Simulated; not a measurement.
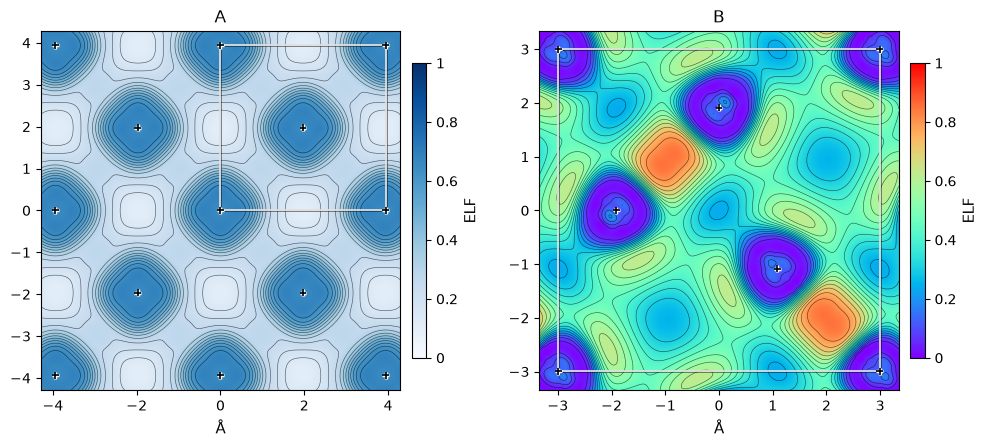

The electron localisation function of 2 systems, each on a plane through atoms (crosses mark nuclei in the plane).

Computed with DFT r2SCAN, scalar-relativistic, plane waves, PAW.

System 1: Pt, the (010) plane of the conventional cell. Space group Fm-3m.

```
Pt
1.0
     3.94022    0.00000    0.00000
     0.00000    3.94022    0.00000
     0.00000    0.00000    3.94022
Pt
4
Direct
  0.00000 0.00000 0.00000
  0.50000 0.50000 0.00000
  0.50000 0.00000 0.50000
  0.00000 0.50000 0.50000
```

System 2: Al2Cu, the (001) plane of the conventional cell. Space group I4/mcm; a cell that goes back to a database of computed crystals (as listed there, or changed since), not necessarily the ambient phase; computed without spin polarisation.

```
CELL_PARAMETERS angstrom
5.99078 0.00000 0.00000
0.00000 5.99078 0.00000
0.00000 0.00000 4.81216
ATOMIC_POSITIONS crystal
Al 0.15946 0.34054 0.00000
Al 0.65946 0.84054 0.50000
Al 0.65946 0.15946 0.00000
Al 0.15946 0.65946 0.50000
Al 0.34054 0.84054 0.00000
Al 0.84054 0.34054 0.50000
Al 0.34054 0.15946 0.50000
Al 0.84054 0.65946 0.00000
Cu 0.00000 0.00000 0.75000
Cu 0.50000 0.50000 0.25000
Cu 0.00000 0.00000 0.25000
Cu 0.50000 0.50000 0.75000
```

Q: Match each panel to its system.

A: Panel A is system 1, Pt: the plane holds Pt. Pt–Pt (2.79 Å): the ELF is about 0.30 at the midpoint (no shared electron pair shows on this line). Panel B is system 2, Al2Cu: the plane holds Al. Al–Al (2.70 Å): the ELF peaks at about 0.85 between the atoms.

Of two timed runs behind this (r2SCAN cell relaxation), the shorter took 14 s of wall time and the longer 5.5 min, on 1 to 2 threads of Intel Xeon Platinum 8488C (Sapphire Rapids) or Intel Xeon at 2.5 GHz (Skylake/Cascade Lake). Launch command of the longer: `dft run input.yaml --threads 1 --pin off --max-ram 2560MiB --backend cpu --events-out ev --progress --plain --runs-dir out`. The hosts were shared, so the times are rough. The program was a development build.
